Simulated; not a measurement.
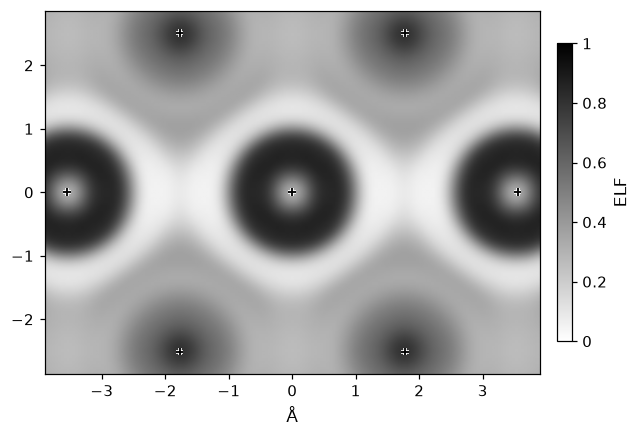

The electron localisation function on a plane through atoms (crosses mark nuclei in the plane).

These are results of DFT PBEsol, scalar-relativistic, plane waves, PAW, not measurements.

Candidates:
A. LiPb, a = 3.51 Å, b = 3.51 Å, c = 3.51 Å, α = 90.08°, β = 90.08°, γ = 89.92°. Space group Pm-3m; computed without spin polarisation.
B. AlRu, a = 2.98 Å, b = 2.98 Å, c = 5.95 Å, α = 90.00°, β = 90.00°, γ = 90.00°. Space group Pm-3m; computed without spin polarisation.
C. YAu, a = 3.55 Å, b = 3.55 Å, c = 3.55 Å, α = 90.00°, β = 90.00°, γ = 90.00°. Space group Pm-3m.

**Which candidate gave the map?**

Candidate C: YAu on the (011) plane of the conventional cell, which holds Y and Au. Y–Au (3.07 Å): the ELF is about 0.25 at the midpoint; no localised pair shows between them.

Wall time of the runs: PBEsol single point (4 atoms), 8.3 s; PBEsol cell relaxation (2 runs, 2 atoms), 12 to 29 s each. They ran on one thread of Arm Neoverse V1 or Arm Neoverse V2. Each time covers all that its run computed. The hosts were shared, and the program was a development build.
